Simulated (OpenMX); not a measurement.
## A series of single points on Ge

System: Ge (Cmmm, 1 atom in the cell).
Method: Kohn-Sham DFT of a periodic cell, PBE, OpenMX 2013 PBE set, no spin polarisation (OpenMX 3.8.5).

The 7 runs differ only in the geometry, by an even scaling of the cell at fixed fractional positions. The structure derives from a Materials Project entry.

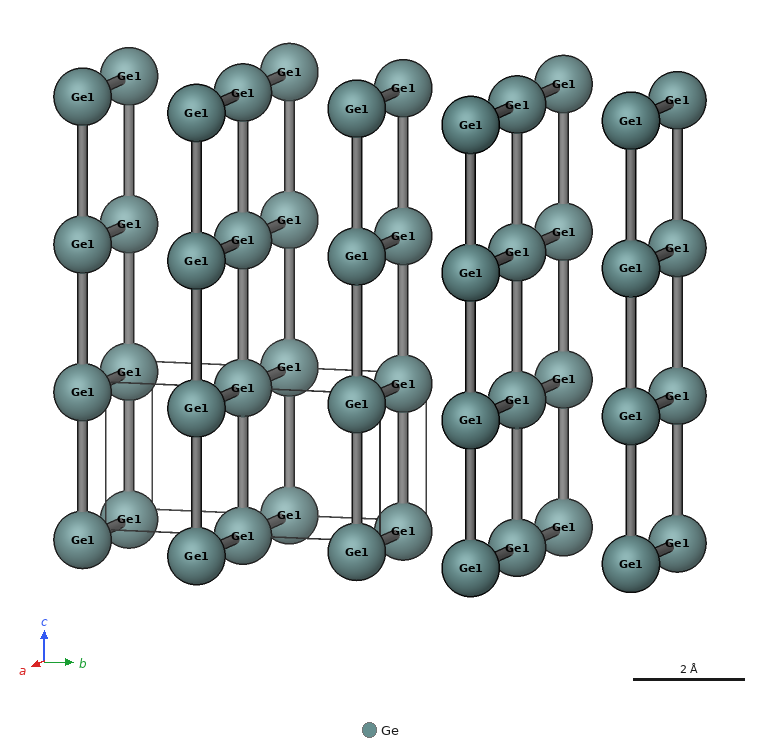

Figure 1. The structure of run 4 (ball-and-stick view of the cell 2 times as large as that of the calculation, set on its symmetry axes, repeated 2 × 2 × 3, seen slightly off an axis; atoms are numbered from 1 in the order of the input).

## Input of run 4
```
System.CurrrentDirectory             ./
System.Name                          Ge
DATA.PATH                            ./DFT_DATA13
level.of.stdout                      1
level.of.fileout                     1
Species.Number                       1
<Definition.of.Atomic.Species
  Ge  Ge7.0-s3p2d2           Ge_PBE13
Definition.of.Atomic.Species>

Atoms.Number                         1
Atoms.SpeciesAndCoordinates.Unit     FRAC
<Atoms.SpeciesAndCoordinates
    1  Ge    0.5000000000    0.5000000000    0.0000000000   2.000  2.000
Atoms.SpeciesAndCoordinates>

Atoms.UnitVectors.Unit               Ang
<Atoms.UnitVectors
     1.3971490000   -2.6005160000    0.0000000000
     1.3971490000    2.6005160000    0.0000000000
     0.0000000000    0.0000000000    2.6982310000
Atoms.UnitVectors>

scf.XcType                           GGA-PBE
scf.SpinPolarization                 off
scf.ElectronicTemperature            580.226
scf.energycutoff                     300.0
scf.maxIter                          100
scf.EigenvalueSolver                 band
scf.Kgrid                            11 11 11
scf.Mixing.Type                      rmm-diisk
scf.Init.Mixing.Weight               0.05
scf.Min.Mixing.Weight                0.001
scf.Max.Mixing.Weight                0.3
scf.Mixing.History                   25
scf.Mixing.StartPulay                8
scf.criterion                        1.0e-8
scf.stress.tensor                    on
MD.Type                              nomd
```

Command:
```bash
openmx Ge.dat -nt 1 > Ge.std
```

Run 6 has the same physical settings and fractional positions; its lattice vectors (Å) are:
```
   1.415535   -2.634737    0.000000
   1.415535    2.634737    0.000000
   0.000000    0.000000    2.733738
```

## Results, with one run withheld

| run | volume per atom (Å³) | free energy per atom, from the lowest run given (meV) |
| --- | --- | --- |
| 1 | 18.431 | 18.81 |
| 2 | 18.823 | 8.43 |
| 3 | 19.215 | 2.28 |
| 4 | 19.607 | 0.00 |
| 5 | 19.999 | 1.09 |
| 6 | 20.391 | ? |
| 7 | 20.783 | 11.84 |

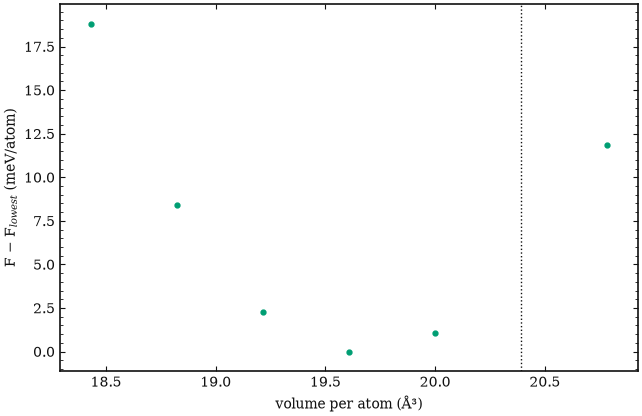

Figure 2. Free energy per atom of the runs given; the dotted line marks run 6.

What should run 6 give?

A cubic polynomial in V^(−2/3) (the Birch–Murnaghan form), fitted to the 6 runs given, misses them by at most 0.02 meV per atom. With x = V^(−2/3) − 0.13826 Å⁻², it reads F = 0.48787 + 1028.4 x + 5.0292e+05 x² + 2.0187e+06 x³ (meV per atom). At run 6 it gives 5.14 meV per atom, and the run itself gives 5.16. The fit has its minimum at 19.671 Å³ per atom, where V d²F/dV² gives 67.7 GPa. Cell shape and fractional positions are held, so this is the stiffness under even scaling; the relaxed bulk modulus wasn't computed.

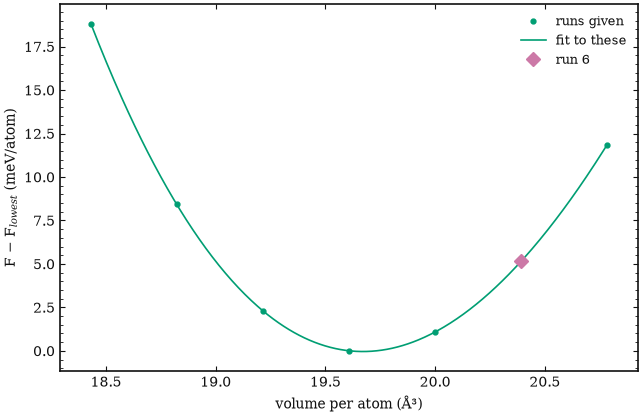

Figure 3. The fit and the withheld run.

## Some lines of the output (run 6)
```
[...]
  Cell_Volume =    137.607220999792 (Bohr^3)
        Total energy (Hartree) at MD = 1
   kloop=0
   kloop=1
   kloop=665
```

Notes: With a small basis of atomic orbitals these values can differ much from converged plane-wave results.

Time and hardware: 7 timed runs behind this (PBE single point) took 38 to 46 s of wall time each (median 43 s), on one thread of Arm Neoverse N1. The hosts were shared with other jobs.
